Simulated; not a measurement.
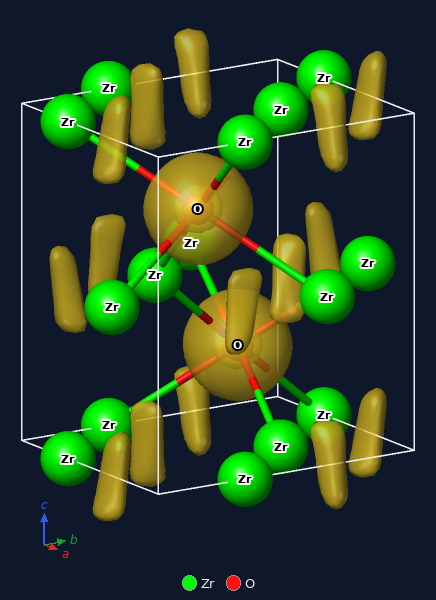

Zr3O. Isosurface of the ELF at 0.7 (yellow), seen slightly off an axis. Core shells and regions of very low density are left out. Sticks mark near contacts.

Space group P6₃22; changed on purpose from its base cell (strain +0.080 along x and y, +0.000 along z, atoms carried along); not relaxed (largest force 0.6 eV/Å); computed pressure about −17 GPa in this cell.

The calculation used DFT PBEsol, scalar-relativistic, plane waves, PAW.

```cif
data_structure
_symmetry_space_group_name_H-M 'P 1'
_symmetry_Int_Tables_number 1
_cell_length_a 6.0301
_cell_length_b 6.0301
_cell_length_c 5.1559
_cell_angle_alpha 90.000
_cell_angle_beta 90.000
_cell_angle_gamma 120.000
_cell_volume 162.36
loop_
_atom_site_label
_atom_site_type_symbol
_atom_site_fract_x
_atom_site_fract_y
_atom_site_fract_z
_atom_site_occupancy
Zr1 Zr 0.33939 0.00000 0.00000 1
Zr2 Zr 0.33939 0.33939 0.50000 1
Zr3 Zr 0.00000 0.33939 0.00000 1
Zr4 Zr 0.66061 0.00000 0.50000 1
Zr5 Zr 0.66061 0.66061 0.00000 1
Zr6 Zr 0.00000 0.66061 0.50000 1
O1 O 0.33333 0.66667 0.25000 1
O2 O 0.66667 0.33333 0.75000 1
```

> What do the ELF domains correspond to?

The surface consists of two regions wrapped around O (the valence shell of each) and six pockets between the atoms, centred on no nucleus (multi-centre or interstitial), counted in one cell of 8 atoms. Regions shared between cells count once. Along the contacts the grid gives the following. Zr–O (2.37 Å): the ELF peaks at about 0.80 in the valence shell of O, 0.6 Å from its nucleus, and drops to about 0.10 between the two atoms: no localised pair shows between them.

> Does the calculation give a band gap?

It has no gap at the Fermi level in this calculation.

The PBEsol single point behind this (8 atoms in its input) took 19 s of wall time on 2 threads of Intel Xeon 6975P-C (Granite Rapids), with a peak memory of 0.83 GiB. Launch command: `dft run input.yaml --threads 2 --pin off --max-ram 5120MiB --backend cpu --events-out ev --progress --plain --runs-dir out`. The host was shared, so the time is rough. The program was a development build.
